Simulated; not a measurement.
**Band-structure calculation of PaBr₃O (part 2 of 2)**

PaBr₃O (10 atoms in the cell); DFT with r2SCAN, PAW plane waves, no spin polarisation; cutoff 500 eV, 7×7×3 k-mesh, Fermi–Dirac smearing. The structure derives from an entry of the Crystallography Open Database.

Geometry of the input (Å; fractional positions):
```
0.0000  3.8434  0.0000
8.3952  -1.9217  0.0000
3.7206  0.0000  -8.4878
O  0.7310  0.4620  0.5790
O  0.2690  0.5380  0.4210
Pa 0.1960  0.3920  0.6849
Pa 0.8040  0.6080  0.3151
Br 0.3300  0.6600  0.7505
Br 0.6700  0.3400  0.2495
Br 0.6169  0.2338  0.9341
Br 0.3831  0.7662  0.0659
Br 0.0479  0.0958  0.6497
Br 0.9521  0.9042  0.3503
```

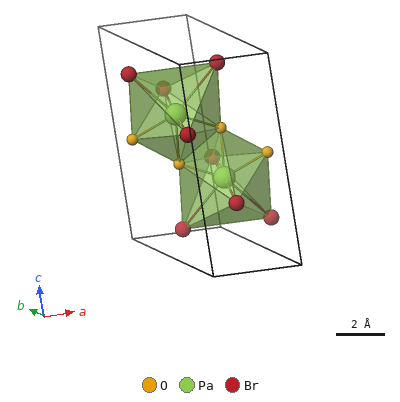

The structure as given in the input (polyhedral view of the cell of the calculation, seen slightly off an axis; polyhedra are completed across the faces of the cell).

### Output, continued
```
--- Band table (eV; the first three rows and the last of 44) ---
  k-point 0: bands = ["-37.9114", "-37.8306", "-17.9807", "-15.2301", "-14.6352", "-14.5448", "-14.4842", "-14.1021", "-13.9935", "-11.9937", "-9.8588", "-9.7183", "-9.6108", "-9.4303", "-8.6766", "-8.6243", "-1.7398", "-1.1696", "-0.4048", "0.0317", "0.9047", "1.0695", "1.2335", "1.3826", "1.5151", "1.8574", "2.3858", "2.6680", "2.7170", "2.8694", "3.1894", "3.2517", "3.4354", "3.4711", "3.5265", "3.6151", "3.9551", "3.9566", "3.9942", "4.1327", "6.4009", "6.4515", "6.5739", "6.6799", "6.8025", "6.8368", "6.9354", "7.1068", "7.1475", "7.2162"]
  k-point 1: bands = ["-37.9114", "-37.8306", "-17.9806", "-15.2301", "-14.6366", "-14.5437", "-14.4842", "-14.1021", "-13.9977", "-11.9757", "-9.8993", "-9.7662", "-9.5996", "-9.3665", "-8.6827", "-8.6173", "-1.7396", "-1.1709", "-0.4290", "0.0647", "0.9450", "1.1074", "1.2099", "1.2469", "1.5104", "1.9412", "2.2889", "2.5826", "2.7914", "2.9925", "3.2805", "3.3316", "3.3754", "3.5738", "3.5846", "3.6017", "3.8150", "3.8526", "3.9538", "4.1259", "6.4013", "6.4488", "6.5383", "6.6781", "6.8072", "6.8237", "7.0152", "7.1170", "7.1564", "7.1586"]
  k-point 2: bands = ["-37.9114", "-37.8306", "-17.9807", "-15.2301", "-14.6359", "-14.5452", "-14.4842", "-14.1021", "-13.9944", "-11.9901", "-9.8396", "-9.7247", "-9.6134", "-9.4078", "-8.7158", "-8.6307", "-1.7397", "-1.1702", "-0.4107", "0.0345", "0.9758", "1.0705", "1.2386", "1.4028", "1.6053", "1.8423", "2.4417", "2.6036", "2.7179", "2.8505", "3.1732", "3.2007", "3.4255", "3.4443", "3.5385", "3.5587", "3.8986", "3.9401", "4.0390", "4.1287", "6.4010", "6.4515", "6.5681", "6.6795", "6.7966", "6.8363", "6.9496", "7.1021", "7.1492", "7.1959"]
  k-point 43: bands = ["-37.8313", "-37.8131", "-18.4436", "-18.2167", "-14.5290", "-14.5048", "-14.4317", "-14.1770", "-11.1663", "-10.6727", "-9.5823", "-9.5375", "-9.3654", "-9.2829", "-8.5747", "-8.5418", "-1.2092", "-0.4764", "-0.4151", "-0.1230", "-0.0029", "0.7403", "1.3562", "1.4732", "1.7402", "1.7914", "1.9389", "2.0312", "2.2127", "2.2784", "2.3802", "2.5644", "2.7973", "3.0198", "3.1045", "3.3276", "3.4210", "3.4567", "3.7070", "3.8090", "6.6370", "6.6808", "6.8407", "6.8696", "6.9051", "6.9407", "6.9985", "7.0148", "7.3107", "7.3535"]
Bands: 58, of which v1, the nominal top of the filled ones, is band 40 counted from 1 (39 counted from 0)
Initial density: handed on by an earlier stage of this run
iter 1 solved again at ethr=3.34e-7 eV; its pass at ethr=3.10e-3 eV (dr2=2.67e-4 eV) is discarded
SCF iter   1: F=-45226.537158 eV  HF=-45226.537158 eV  |F-HF|=2.07e-8  |Δ(HF+E_count)|=         —  Δρ=1.71e-6  dr2=3.18e-8  dr2_τ=6.64e-10  ethr=3.34e-7  ⟨swp⟩=4.0  Hψ=19775  notcnv=0
eigensolver tolerance schedule: the retry pair's looser diagonalisation over-reported the residual by 8407.08 of it (diagonalisation noise at 9.65 of the residual, at the tolerance the schedule requests for it); recorded, not acted on — ethr = c·dr2/N_el stays at c = 1.0e-1
preconditioner: auto → Resta (q_TF=auto, 2.222 Å⁻¹)  ε∞=4.5  [insulator: Δε(μ)=2.178 eV  Ē_g=10.226 eV  σ=0.100 eV  W_gap=1.00  n_scr=56 (ndim 8)  ℏωp=19.1 eV  f_vac=0.057  D(μ)=0.00/eV (n_scr^D=0)  ε∞_Penn≈4.5]
SCF iter   2: F=-45226.537177 eV  HF=-45226.537177 eV  |F-HF|=1.29e-8  |Δ(HF+E_count)|=   1.81e-5  Δρ=1.72e-6  dr2=1.68e-8  dr2_τ=1.27e-9  ethr=3.97e-11  ⟨swp⟩=15.6  Hψ=21198  notcnv=0
SCF iter   3: F=-45226.537177 eV  HF=-45226.537177 eV  |F-HF|=6.69e-10  |Δ(HF+E_count)|=   1.62e-9  Δρ=5.76e-7  dr2=1.24e-9  dr2_τ=5.50e-11  ethr=2.10e-11  ⟨swp⟩=7.1  Hψ=14585  notcnv=0
SCF 2 converged in 3 iterations: F = -45226.537177 eV  dr2 = 1.24e-9
NSCF: frozen V_eff on 61 k-points
SCF converged after 11 iterations (8 of them on 50 bands)
Free energy (F): -45226.537177 eV
Harris-Foulkes:  -45226.537177 eV  (|F-HF|=6.69e-10)
Internal energy: -45226.537137 eV  (E = F + TS)
E sigma→0 (E₀):  -45226.537157 eV
Entropy (-TS):   -0.000039 eV (-0.004 meV/atom)
Fermi energy:    5.221402 eV
--- Per-component energies (eV) ---
  E_band       = -399.213232
  E_kinetic    = 1670.579972
  E_local      = -5703.292852  (includes V_loc(G=0)·N_el)
  E_nonlocal   = 879.136414
  E_hartree    = 2156.527770
  E_xc         = -2099.575001
  E_vxc        = -1297.556535  (∫ρ·V_xc dr)
  E_paw        = -38904.617337  (= ΣΔE_a)
  E_vpaw       = -329.648037  (= ΣTr[D̂ρ^β])
  E_aug_tail   = 0.002056  (compensation charges beyond the density's cutoff)
  E_vtau       = 68.510130  (kinetic-family band-sum trace: ∫τ·v_τ [+ j·A + Jᵃ·Aᵃ] dr)
  E_ewald      = -3224.679005
  E_core_change = -0.619154  (= ΣΔE_core)
  E_smearing   = -0.000039  (= −TS)
  E_closure    = 0.000000  (closes the sum)
  Σ components = -45226.537177   (vs F -45226.537177, Δ=0.00e0)
--- Forces (eV/Å), atoms counted from 1 ---
  atom   1  O      0.02460749     0.00000000    -0.72218162
  atom   2  O     -0.02460749     0.00000000     0.72218162
  atom   3  Pa    -1.15394473     0.00000000    -0.68870724
  atom   4  Pa     1.15394473     0.00000000     0.68870724
  atom   5  Br     1.37946351     0.00000000    -0.14587616
  atom   6  Br    -1.37946351     0.00000000     0.14587616
  atom   7  Br    -0.11147870     0.00000000    -0.18984215
  atom   8  Br     0.11147870     0.00000000     0.18984215
  atom   9  Br    -0.54519030     0.00000000     0.04354000
  atom  10  Br     0.54519030     0.00000000    -0.04354000
  max |Σ_I F_I| component: 0.00e0 eV/Å
--- Stress (GPa, compression-positive) ---
        7.567221       0.000000      -1.271601
        0.000000       8.376895       0.000000
       -1.271601       0.000000       5.158291
  P = ⅓ Tr σ = 7.0341 GPa (70.341 kbar)
--- Band table (eV; the first three rows and the last of 44) ---
  k-point 0: bands = ["-37.9115", "-37.8306", "-17.9808", "-15.2301", "-14.6353", "-14.5449", "-14.4843", "-14.1021", "-13.9936", "-11.9937", "-9.8588", "-9.7183", "-9.6108", "-9.4303", "-8.6766", "-8.6243", "-1.7399", "-1.1697", "-0.4048", "0.0317", "0.9047", "1.0694", "1.2335", "1.3826", "1.5151", "1.8574", "2.3858", "2.6680", "2.7170", "2.8694", "3.1894", "3.2517", "3.4354", "3.4711", "3.5265", "3.6151", "3.9551", "3.9566", "3.9942", "4.1327", "6.4008", "6.4515", "6.5739", "6.6798", "6.8024", "6.8367", "6.9353", "7.1068", "7.1474", "7.2161", "7.3946", "7.4244", "7.5401", "7.7842", "9.6116", "9.9044", "10.1563", "10.2260"]
  k-point 1: bands = ["-37.9115", "-37.8306", "-17.9806", "-15.2301", "-14.6367", "-14.5437", "-14.4843", "-14.1021", "-13.9977", "-11.9757", "-9.8993", "-9.7662", "-9.5996", "-9.3665", "-8.6827", "-8.6173", "-1.7397", "-1.1709", "-0.4290", "0.0647", "0.9450", "1.1073", "1.2099", "1.2468", "1.5104", "1.9412", "2.2889", "2.5826", "2.7914", "2.9925", "3.2805", "3.3316", "3.3754", "3.5738", "3.5845", "3.6017", "3.8150", "3.8526", "3.9538", "4.1259", "6.4013", "6.4487", "6.5383", "6.6781", "6.8071", "6.8236", "7.0151", "7.1169", "7.1564", "7.1585", "7.3797", "7.4224", "7.5298", "7.7038", "9.6275", "10.0724", "10.1353", "10.1948"]
  k-point 2: bands = ["-37.9115", "-37.8306", "-17.9808", "-15.2302", "-14.6359", "-14.5452", "-14.4843", "-14.1021", "-13.9944", "-11.9901", "-9.8396", "-9.7247", "-9.6134", "-9.4078", "-8.7158", "-8.6307", "-1.7398", "-1.1703", "-0.4107", "0.0345", "0.9758", "1.0705", "1.2385", "1.4028", "1.6053", "1.8423", "2.4417", "2.6036", "2.7179", "2.8505", "3.1732", "3.2007", "3.4255", "3.4443", "3.5385", "3.5587", "3.8986", "3.9401", "4.0390", "4.1287", "6.4009", "6.4515", "6.5681", "6.6795", "6.7965", "6.8362", "6.9496", "7.1020", "7.1492", "7.1959", "7.3877", "7.4171", "7.5267", "7.7521", "9.6430", "9.9195", "10.1759", "10.2387"]
  k-point 43: bands = ["-37.8313", "-37.8131", "-18.4436", "-18.2168", "-14.5290", "-14.5048", "-14.4317", "-14.1770", "-11.1664", "-10.6728", "-9.5823", "-9.5376", "-9.3654", "-9.2829", "-8.5747", "-8.5418", "-1.2092", "-0.4765", "-0.4152", "-0.1230", "-0.0030", "0.7403", "1.3562", "1.4732", "1.7402", "1.7914", "1.9389", "2.0312", "2.2127", "2.2784", "2.3802", "2.5644", "2.7973", "3.0198", "3.1045", "3.3276", "3.4210", "3.4567", "3.7070", "3.8090", "6.6369", "6.6808", "6.8406", "6.8695", "6.9051", "6.9406", "6.9985", "7.0148", "7.3107", "7.3534", "7.5049", "7.5731", "7.6618", "7.6945", "9.2360", "9.3870", "10.2105", "10.5255"]
--- Löwdin populations: 10 sites ---
  site symbol       q [e]
     0      O      6.3202
     1      O      6.3202
     2     Pa     12.6139
     3     Pa     12.6139
     4     Br      6.9305
     5     Br      6.9305
     6     Br      6.9706
     7     Br      6.9706
     8     Br      7.0124
     9     Br      7.0124
  spilling = 0.003813 (of n_electrons = 80.000000)
```

### Results in brief

- outcome: converged
- space group (tolerance 0.01 Å): C2/m (12)
- electrons treated: 80
- free energy: −45226.5372 eV
- Fermi energy: 5.221 eV
- pressure: 7.03 GPa
- electronic character: gap of 2.17 eV
- largest force (length of the vector): 1.387 eV/Å
- hardware: 1 thread of an x86-64 CPU, shared host
- wall time: 2.4 min
- peak memory: 1.6 GiB

Spin–orbit coupling is left out, which matters for Pa. The cell is under a pressure of 7.0 GPa at this level, so it is not at its volume of zero pressure.
